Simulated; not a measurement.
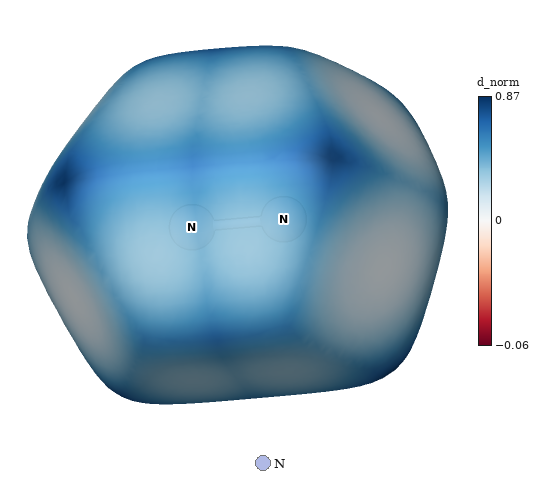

Hirshfeld surface computed for the N2 molecule in N (P6_3/mmc), coloured by d_norm.

The surface is where the fragment's share of the procrystal density (the sum of the densities of spherically averaged neutral Hartree-Fock atoms) equals one half. d_i and d_e are the distances from the surface to the nearest nucleus inside and outside; d_norm adds both, each measured against its van der Waals radius (Alvarez: N 1.66 Å), so red marks contacts shorter than the sum of radii, white equal and blue longer.

The cell is taken from the end point of a relaxation with the program, DFT PBE+D3(BJ), scalar-relativistic, plane waves, PAW.

```xyz
4
Lattice="3.8219 0.0000 0.0000 -1.9109 3.3099 0.0000 0.0000 0.0000 7.4228" Properties=species:S:1:pos:R:3 pbc="T T T"
N     0.0000    2.2066    2.4068
N     0.0000    2.2066    1.3046
N     1.9109    1.1033    6.1182
N     1.9109    1.1033    5.0161
```

> Which contact with the surroundings is the closest relative to the atoms' sizes?

N···N at 3.42 Å, 103 % of the sum of the van der Waals radii.

> How is the surface shared among contacts (both directions of a pair summed)?

N···N 100 %.

> Give the size and shape of the surface.

It encloses about 43.7 Å³, has an area of about 62 Å² and a globularity of 0.96 (1 for a sphere).

Timing: the PBE+D3(BJ) cell relaxation behind this (8 atoms in its input) took 31 s (wall time) on one thread of Intel Xeon Platinum 8488C (Sapphire Rapids), with a peak memory of 0.59 GiB. Launch command: `dft run input.yaml --threads 1 --pin off --max-ram 2560MiB --backend cpu --events-out ev --progress --plain --runs-dir out`. The host was shared, so the time is rough. The program was a development build.
